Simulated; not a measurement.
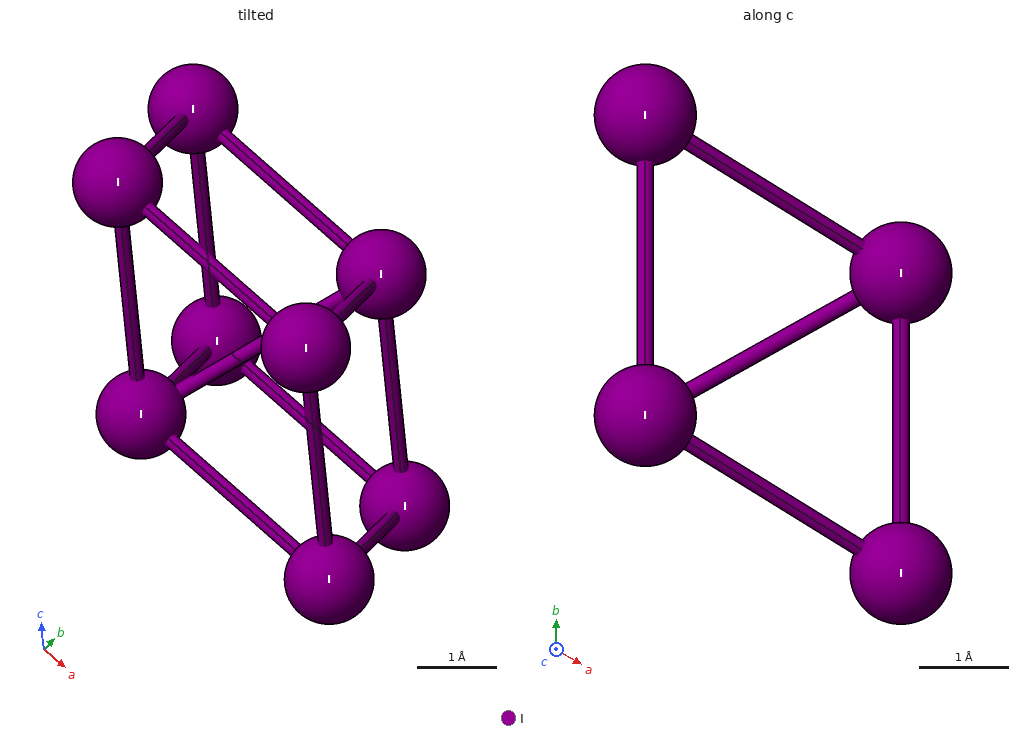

Structure drawing (ball-and-stick), viewed slightly off an axis and along the c axis. The lines enclose the simulation cell; boundary atoms appear with their images.

Input used:
```yaml
crystal:
  lattice:
    - [-2.0893754423, 2.0893754423, 1.9849066702]
    - [2.0893754423, -2.0893754423, 1.9849066702]
    - [2.0893754423, 2.0893754423, -1.9849066702]
  atoms:
    - { symbol: I, position: [0.0, 0.0, 0.0] }
basis:
  ecutwfc: 420
kpoints:
  mp_grid: { grid: [16, 16, 16] }
hamiltonian:
  xc: pbe
  dispersion: d3bj
scf:
  occupations: { method: gaussian, width: 0.15 }
output:
  forces: true
  stress: true
  eigenvalues: true
```

Setup: unnamed code, DFT PBE+D3(BJ), scalar-relativistic, plane waves, PAW; plane waves up to 420 eV, 16×16×16 k-mesh, Gaussian smearing of 0.15 eV, no spin polarisation.

> What does the calculation say: metal or gapped?

No gap: in this calculation bands cross the Fermi level.

> Would the cell expand or shrink if it could?

The computed pressure is -0.8 GPa (stretched: it would shrink).

Provenance: a structure listed in the Materials Project. The cell was then strained or its atoms displaced on purpose. The program was used for an electronic-structure calculation on it.

Cost: the PBE+D3(BJ) single point behind this took 7.7 s (wall time) on one thread (processor not recorded). The program was a development build.
